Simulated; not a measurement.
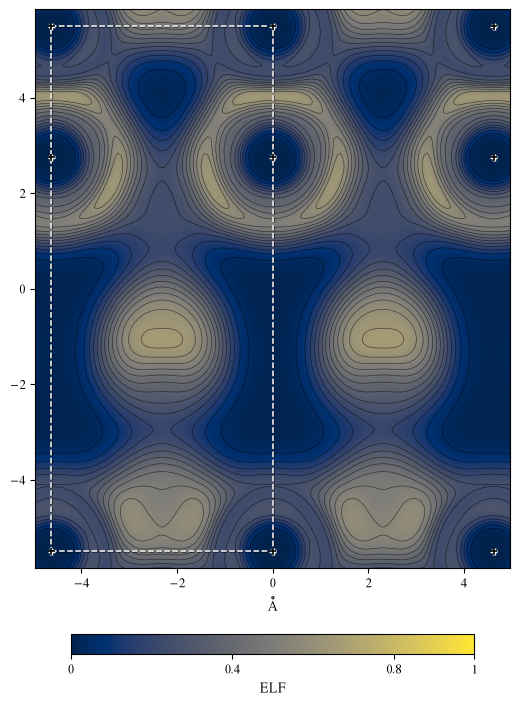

The ELF on a plane through atoms (crosses mark nuclei in the plane).

The calculation used DFT, PBE, PAW with the program's default frozen-core files, scalar-relativistic.

Candidates:
A. InSb, a = 4.63 Å, b = 4.63 Å, c = 11.00 Å, α = 90.00°, β = 90.00°, γ = 120.00°. Space group R3m; changed on purpose from its base cell (equal xy, yz and zx shear strains of -2 %, PAW files); not relaxed (largest force 0.3 eV/Å); computed pressure about 3 GPa in this cell.
B. Ir, a = 3.86 Å, b = 3.86 Å, c = 3.86 Å, α = 90.00°, β = 90.00°, γ = 90.00°. Space group Fm-3m; computed without spin polarisation.
C. Ag, a = 2.87 Å, b = 2.89 Å, c = 10.00 Å, α = 90.57°, β = 90.21°, γ = 119.57°. Space group P-1; changed on purpose from its base cell (equal xy, yz and zx shear strains of +1 %, PAW files).

**Which system is this?**

Candidate A: InSb on the (100) plane of the conventional cell, which holds In and Sb. In–Sb (2.75 Å): the ELF peaks at about 0.65 between the atoms.

Run times: 3 timed runs behind this took 3.3 to 59 s of wall time each, on one thread of various Arm Neoverse and Intel Xeon processors. The hosts were shared, and the program was a development build.
